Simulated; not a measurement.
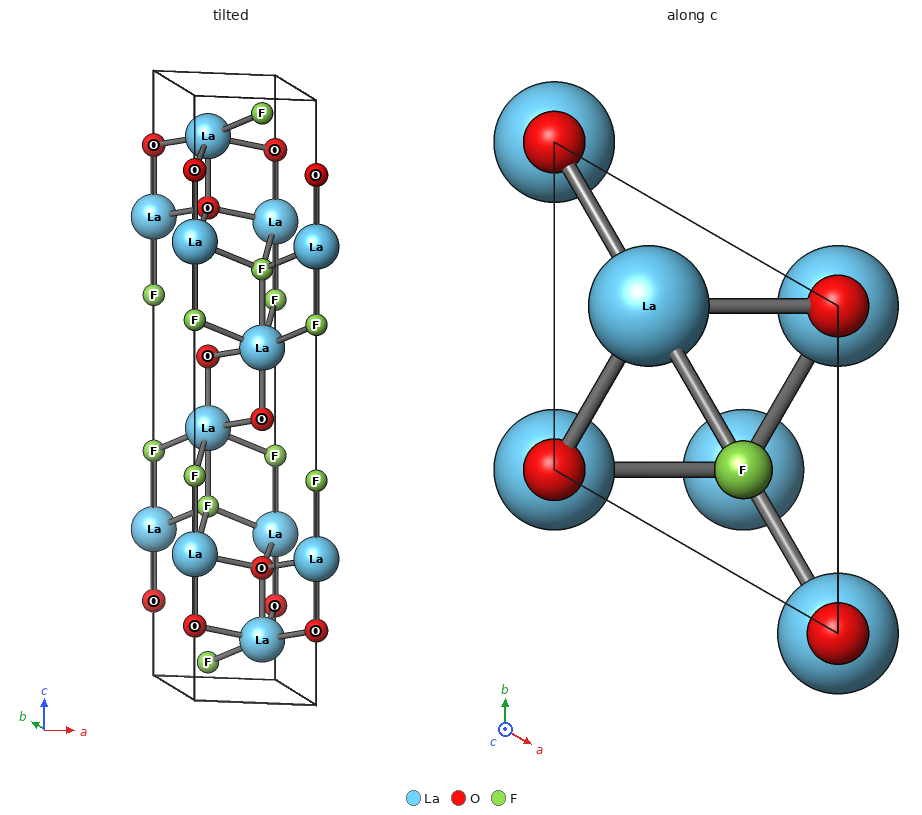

The figure gives a ball-and-stick picture of the atoms, viewed slightly off an axis and along the c axis. One conventional unit cell is framed, with atoms on its boundary repeated.

Contacts drawn as bonds: F–La up to 3.27 Å, La–O up to 3.04 Å (cut-off distances).

### Which compound is drawn?

LaOF. The cell holds 6 La, 6 O, 6 F, counting shared atoms by their share.

### Lattice type?

Rhombohedral (trigonal R) lattice; the crystal system is trigonal.

### Identify the space group.

R-3m (No. 166), with La on 6c, O on 6c and F on 6c.

### Describe the bonded network.

The bonds build a three-dimensional framework.

It goes back to a structure based on an entry of the Crystallography Open Database. It was relaxed at fixed volume with DFT r2SCAN, scalar-relativistic, plane waves, PAW.

Timing: the r2SCAN fixed-volume relaxation behind this (6 atoms in its input) needed 98 s on 4 threads of AMD EPYC 7571, with a peak memory of 0.8 GiB. The host was shared with other jobs. The program was a development build.
